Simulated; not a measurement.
## Geometry relaxation of Cu

The run: geometry relaxation of Cu (interface cell, 34 atoms in the cell). Method and program: DFT PBE, scalar-relativistic, plane waves, PAW.

The structure derives from an entry of the Crystallography Open Database. The run did not end well. It belongs to a series of runs on one base structure; here: symmetric tilt boundary Sigma 9 (4 1 1), mirror on a plane, shift [0, 0].

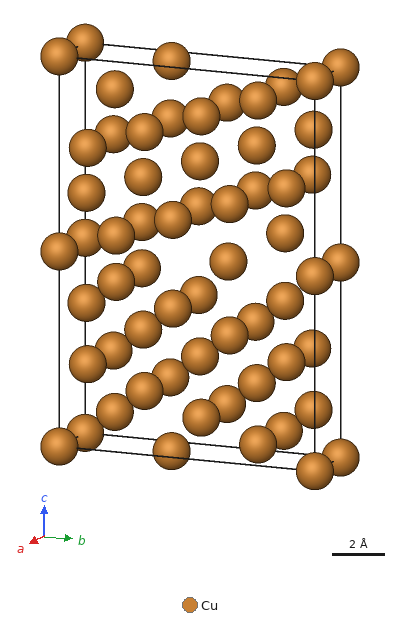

*The input geometry (spheres-only view of the cell of the calculation, seen slightly off an axis). An atom can appear more than once, as a periodic image.*

## Input file
```yaml
crystal:
  lattice:
    - [2.5666196354, 0.0, 0.0]
    - [0.0, 10.8892448935, 0.0]
    - [0.0, 0.0, 15.6997178123]
  atoms:
    - { symbol: Cu, position: [0.0, 0.0, 0.0] }
    - { symbol: Cu, position: [0.0, 0.5555555556, 0.1089879307] }
    - { symbol: Cu, position: [0.0, 0.1111111111, 0.2179758614] }
    - { symbol: Cu, position: [0.0, 0.6666666667, 0.3269637921] }
    - { symbol: Cu, position: [0.0, 0.2222222222, 0.4359517228] }
    - { symbol: Cu, position: [1.0, 0.7777777778, 0.0544939653] }
    - { symbol: Cu, position: [0.0, 0.3333333333, 0.163481896] }
    - { symbol: Cu, position: [1.0, 0.8888888889, 0.2724698267] }
    - { symbol: Cu, position: [0.0, 0.4444444444, 0.3814577574] }
    - { symbol: Cu, position: [0.5, 0.3888888889, 0.9952228441] }
    - { symbol: Cu, position: [0.5, 0.9444444444, 0.1362349134] }
    - { symbol: Cu, position: [0.5, 0.5, 0.2452228441] }
    - { symbol: Cu, position: [0.5, 0.0555555556, 0.3542107748] }
    - { symbol: Cu, position: [0.5, 0.6111111111, 0.4952228441] }
    - { symbol: Cu, position: [0.5, 0.1666666667, 0.081740948] }
    - { symbol: Cu, position: [0.5, 0.7222222222, 0.1907288787] }
    - { symbol: Cu, position: [0.5, 0.2777777778, 0.2997168094] }
    - { symbol: Cu, position: [0.5, 0.8333333333, 0.4087047401] }
    - { symbol: Cu, position: [0.0, 0.5555555556, 0.8814577574] }
    - { symbol: Cu, position: [0.0, 0.1111111111, 0.7724698267] }
    - { symbol: Cu, position: [0.0, 0.6666666667, 0.663481896] }
    - { symbol: Cu, position: [0.0, 0.2222222222, 0.5544939653] }
    - { symbol: Cu, position: [1.0, 0.7777777778, 0.9359517228] }
    - { symbol: Cu, position: [0.0, 0.3333333333, 0.8269637921] }
    - { symbol: Cu, position: [1.0, 0.8888888889, 0.7179758614] }
    - { symbol: Cu, position: [0.0, 0.4444444444, 0.6089879307] }
    - { symbol: Cu, position: [0.5, 0.9444444444, 0.8542107748] }
    - { symbol: Cu, position: [0.5, 0.5, 0.7452228441] }
    - { symbol: Cu, position: [0.5, 0.0555555556, 0.6362349134] }
    - { symbol: Cu, position: [0.5, 0.1666666667, 0.9087047401] }
    - { symbol: Cu, position: [0.5, 0.7222222222, 0.7997168094] }
    - { symbol: Cu, position: [0.5, 0.2777777778, 0.6907288787] }
    - { symbol: Cu, position: [0.5, 0.8333333333, 0.581740948] }
    - { symbol: Cu, position: [0.0, 0.0, 0.5] }
basis:
  ecutwfc: 420
kpoints:
  mp_grid: { grid: [14, 4, 3] }
hamiltonian:
  xc: pbe
scf:
  occupations: { method: gaussian, width: 0.1 }
output:
  forces: true
  stress: true
  eigenvalues: true
  populations: true
  write_density: true
  write_potential: true
  elf: true
  volumetric_format: npy
relax:
  adjacent_minimum: "off"
  f_tol: 0.02
  max_steps: 60
  cell: { fix: [a, b, alpha, beta, gamma], stress_tol: 0.1 }
```

Hardware: 4 threads of AMD EPYC (Zen 3), 64 GiB of memory available, shared host.

Command:
```bash
dft run input.yaml --threads 4 --pin off --max-ram 11264MiB --backend cpu --events-out ev --progress --plain --runs-dir out
```

## Log
```
Engine: dft, x86_64-unknown-linux-gnu
Pseudopotentials: kind: paw
Pseudopotential: Cu, paw, valence charge 19, recommended cutoff 420 eV (normal), Cu.paw
Functional definition: PBE
  parameter kappa = 0.804
  parameter beta = 0.06672455060314922
  exchange = pbe_x(kappa = kappa, mu = beta*pi^2/3)
  correlation = pbe_c(beta = beta)
Crystal: 34 atoms, lattice volume = 438.784 Å³
Basis set: ecut = 420 eV, 8597 PW (Γ), exchange–correlation on 36×150×216 points (8 copies of the dense FFT grid, shifted against one another)
Bands: 388, of which v1, the nominal top of the filled ones, is band 323 counted from 1 (322 counted from 0)
Symmetry: 4 space group operations
Space group: Pmc21 (ITA 26), of the structure as read, at distance tolerance 7.6e-5 Å
k-points: 48 of 168 (time reversal used)
Non-local potential: Cu, projectors of the file, l = 0: 3, l = 1: 2, l = 2: 3, l = 3: 1
PAW form: soft (Blöchl's): semilocal exchange-correlation on the pseudo side does not see the compensation charge
PAW one-centre angular grid: Cu, 590 points (default); XC on 64 Gauss nodes
Initial density: superposition of atomic densities (neutral atoms: chi_scale 0, normalization atom), corrected by the library's trained network
Initial wavefunctions: pseudopotential atomic-orbital guess
Functional: x = pbe(κ = 0.804, μ = 0.2195149727645171), c = pbe(β = 0.06672455060314922)
SCF iter   1: F=—  HF=-225249.020990 eV  |F-HF|=—  |Δ(HF+E_count)|=         —  Δρ=2.68e-3  dr2=3.59e-2  ethr=1.77e-3  ⟨swp⟩=4.8  Hψ=57026  notcnv=0  defer=1428
preconditioner: auto → LDOS  [metal: Δε(μ)=0.008 eV  Ē_g=9.632 eV  σ=0.100 eV  W_gap=0.05  n_scr=174 (ndim 8)  ℏωp=34.3 eV  f_vac=0.013  D(μ)=8.97/eV (n_scr^D=50)  β→1.0]
SCF iter   2: F=—  HF=-225249.032227 eV  |F-HF|=—  |Δ(HF+E_count)|=   1.12e-2  Δρ=4.76e-3  dr2=6.19e-2  ethr=5.56e-6  ⟨swp⟩=2.0  Hψ=37005  notcnv=0  defer=1948
SCF iter   3: F=—  HF=-225249.024594 eV  |F-HF|=—  |Δ(HF+E_count)|=   7.63e-3  Δρ=3.02e-3  dr2=2.52e-2  ethr=5.56e-6  ⟨swp⟩=2.0  Hψ=31596  notcnv=0  defer=1948
SCF iter   4: F=—  HF=-225249.020294 eV  |F-HF|=—  |Δ(HF+E_count)|=   4.30e-3  Δρ=9.59e-4  dr2=2.55e-3  ethr=3.90e-6  ⟨swp⟩=2.0  Hψ=24360  notcnv=0  defer=1948
SCF iter   5: F=—  HF=-225249.019845 eV  |F-HF|=—  |Δ(HF+E_count)|=   4.49e-4  Δρ=2.74e-4  dr2=2.22e-4  ethr=3.94e-7  ⟨swp⟩=2.0  Hψ=24665  notcnv=0  defer=1948
SCF iter   6: F=—  HF=-225249.019794 eV  |F-HF|=—  |Δ(HF+E_count)|=   5.10e-5  Δρ=4.65e-5  dr2=8.95e-6  ethr=3.43e-8  ⟨swp⟩=2.0  Hψ=24568  notcnv=0  defer=1948
SCF iter   7: F=—  HF=-225249.019823 eV  |F-HF|=—  |Δ(HF+E_count)|=   2.90e-5  Δρ=2.74e-5  dr2=1.97e-6  ethr=1.39e-9  ⟨swp⟩=2.0  Hψ=25171  notcnv=0  defer=1948
SCF iter   8: F=—  HF=-225249.019823 eV  |F-HF|=—  |Δ(HF+E_count)|=   4.12e-7  Δρ=7.34e-6  dr2=2.04e-7  ethr=3.06e-10  ⟨swp⟩=2.0  Hψ=30914  notcnv=0  defer=1948
SCF iter   9: F=-225249.019823 eV  HF=-225249.019823 eV  |F-HF|=9.46e-9  |Δ(HF+E_count)|=   4.22e-9  Δρ=2.49e-6  dr2=2.06e-8  ethr=1.55e-11  ⟨swp⟩=12.5  Hψ=142129  notcnv=0
SCF 1 converged in 9 iterations: F = -225249.019823 eV  dr2 = 2.06e-8
  greatest PAW one-centre occupation: 1.000 electrons in one spin orbital (limit 2), on the Cu atom at site 22 (counted from 0), in its partial waves of l = 0
relax step   1: F+E_penalty+E_count = -225249.01982294 eV  Δ(F+E_penalty+E_count) = +0.000e0 eV  max|allowed force component| = 8.567e0 eV/Å  Δτ_max = 0.0000 Å  P = -0.754 GPa  Ω = 438.784 Å³  fix = [a, b, alpha, beta, gamma]  reactions: a -3.600, b -4.465 GPa  (9 SCF iters, dr2 threshold 1.00e-7 eV, accepted)
Crystal: 34 atoms, lattice volume = 431.839 Å³
Basis set: ecut = 420 eV, 8471 PW (Γ), exchange–correlation on 36×150×216 points (8 copies of the dense FFT grid, shifted against one another)
Initial density: handed on by an earlier stage of this run
Initial wavefunctions: those handed on with the density
iter 1 solved again at ethr=1.19e-4 eV; its pass at ethr=3.10e-3 eV (dr2=7.66e-1 eV) is discarded
SCF iter   1: F=—  HF=-225252.167643 eV  |F-HF|=—  |Δ(HF+E_count)|=         —  Δρ=1.81e-2  dr2=7.61e-1  ethr=1.19e-4  ⟨swp⟩=2.0  Hψ=78381  notcnv=0
```

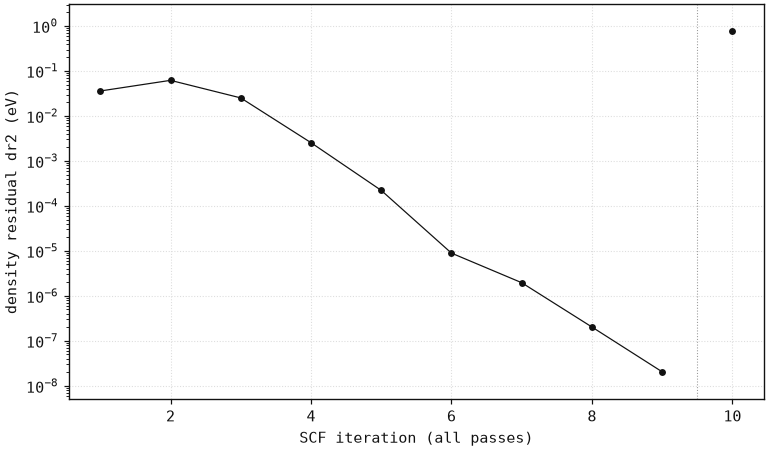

*Convergence of the self-consistent field: density residual dr2 against the SCF iteration. Dotted lines part the SCF passes that the log prints in full.*

```
preconditioner: auto → LDOS  [metal: Δε(μ)=0.006 eV  Ē_g=9.681 eV  σ=0.100 eV  W_gap=0.03  n_scr=178 (ndim 8)  ℏωp=34.6 eV  f_vac=0.012  D(μ)=8.65/eV (n_scr^D=46)  β→1.0]
```

## What the run reported

| quantity | value |
| --- | --- |
| outcome | stopped at the time limit |
| wall time | 8.9 min (CPU time 35 min) |
| peak memory | 7.2 GiB |

## What went wrong

The run was cut off by its time limit, so the output is incomplete.
